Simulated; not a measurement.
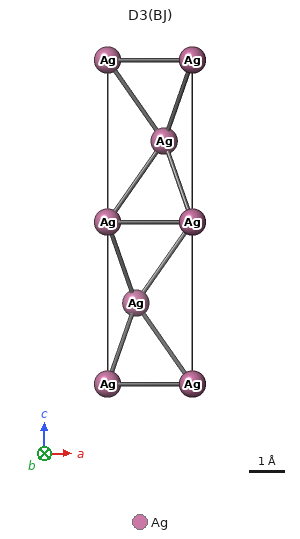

Solid Ag (set up in P6_3/mmc), relaxed (cell and atoms) with several dispersion corrections. The picture shows the result with D3(BJ). A ball-and-stick model of the cell of the calculation, seen along the b axis.

Computed with an electronic-structure code: PBEsol, built-in PAW. (plane-wave cutoff 420 eV; k-point mesh 11 × 11 × 3; occupations fermi-dirac; smearing width 0.05 eV; no spin polarisation; cell and atoms relaxed; force threshold 0.01 eV/Å)

```csv
dispersion correction,volume (Å³/atom),a (Å),c (Å)
D3(BJ),15.926,2.813,9.298
D3(BJ)-ATM,16.097,2.822,9.335
D4,16.246,2.830,9.367
none,?,?,?
```

**Estimate the missing row from the others, and compare with the calculation.**

With none the volume is the largest of the series, above D4 (16.246). The calculation gives 16.657 Å³/atom (a = 2.853 Å, c = 9.453 Å). In order of volume: D3(BJ) < D3(BJ)-ATM < D4 < none; the spread is 4.6 %.

Run times: 4 timed runs behind this (inputs of 4 atoms) took 45 to 50 s of wall time each, on 2 threads of Intel Xeon at 2.5 GHz (Skylake/Cascade Lake). The hosts were shared with other jobs. The program was a development build.
